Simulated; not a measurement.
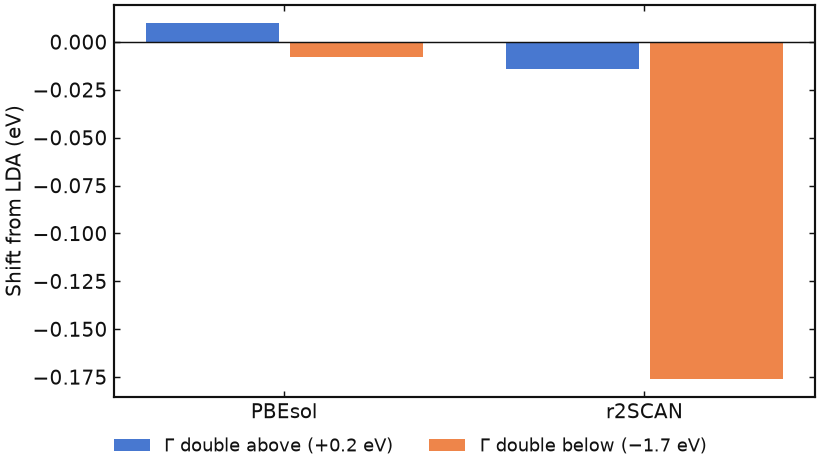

Levels near the Fermi level of NiAs-type PtBi, space group P6_3/mmc (No. 194), 4 atoms in the cell (a = 4.315 Å, c = 5.490 Å (hexagonal axes)), a metal, by three methods on one cell, as shifts from LDA. Each level is counted from the Fermi level of its run and named by k point, degeneracy (spin aside) and side; the legend gives its LDA energy.

**Which method departs most from LDA, and how?**

r2SCAN: it moves Γ double above by −0.01 eV and Γ double below by −0.18 eV. At these levels the other method stays within 0.01 eV of LDA.

| method | Γ double above (eV) | Γ double below (eV) |
| --- | --- | --- |
| LDA | 0.24 | −1.70 |
| PBEsol | 0.25 | −1.71 |
| r2SCAN | 0.23 | −1.88 |

Settings. LDA: all-electron LAPW, 7×7×5 k mesh, Fermi-Dirac smearing of 0.05 eV. PBEsol: all-electron LAPW, 7×7×5 k mesh, Fermi-Dirac smearing of 0.05 eV. r2SCAN: all-electron LAPW, 7×7×5 k mesh, Fermi-Dirac smearing of 0.05 eV. No run carries moments or holds spin-orbit coupling.

Spin-orbit coupling is left out, which matters for Bi and Pt. The Fermi levels are those of this mesh and smearing.

Run times: 3 timed runs behind this (inputs of 4 atoms) took 25 s to 1.8 min of wall time each, on 2 threads of Arm Neoverse V2 or Intel Xeon at 2.5 GHz (Skylake/Cascade Lake). The hosts were shared, so the times are rough. The program was a development build.
